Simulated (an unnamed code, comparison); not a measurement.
System: MgGeN₂ (wurtzite-derived orthorhombic), space group Pna2_1 (No. 33).

How it was computed, with the unnamed code: density functional and related methods for the ideal system with static nuclei, beside a published experiment.

- method: LDA
- wave cutoff: 420 eV
- k mesh: 4x4x6

The measurement: powder.

What does the calculation give for the comparison of calculated and measured values of the lattice constant? The cases: a; b; c.

The mean deviation, computed less measured, is −0.044 Å and the mean absolute deviation 0.044 Å; every computed value is too low. The largest miss is that of b: 6.557 computed against 6.611 Å measured. The values, computed (measured): a 5.452 (5.494); b 6.557 (6.611); c 5.129 (5.166).

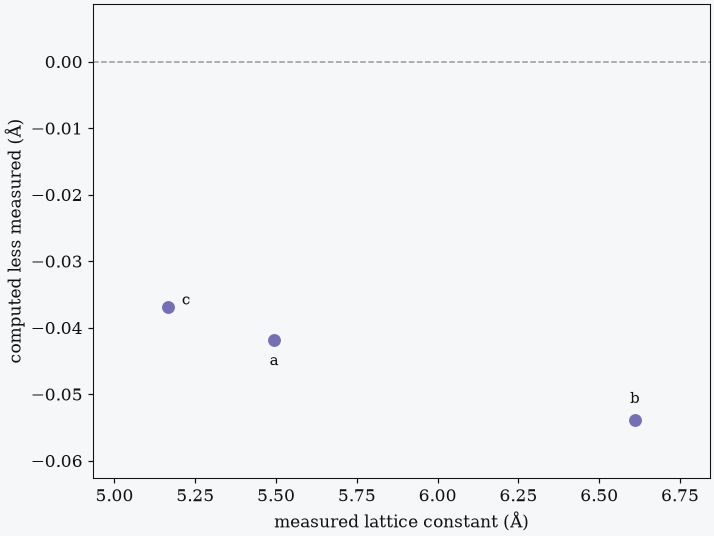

The deviations are plotted against the measured values.

Note: measured value quoted from an earlier experiment.

Notes kept with the whole set of runs made for this paper; some concern runs or levels that aren't shown here:
- Finished on this crystal but giving none of the quantities compared: PBE+SOC.

Timing: 6 of the runs behind this (unnamed code; inputs of 16 atoms) took 9.4 s to 2.5 min of wall time each (median 2 min), on 4 to 8 threads of Intel Xeon Platinum 8375C (Ice Lake) or Intel Xeon at 2.5 GHz (Skylake/Cascade Lake). The hosts were shared with other jobs. The unnamed code was a development build.
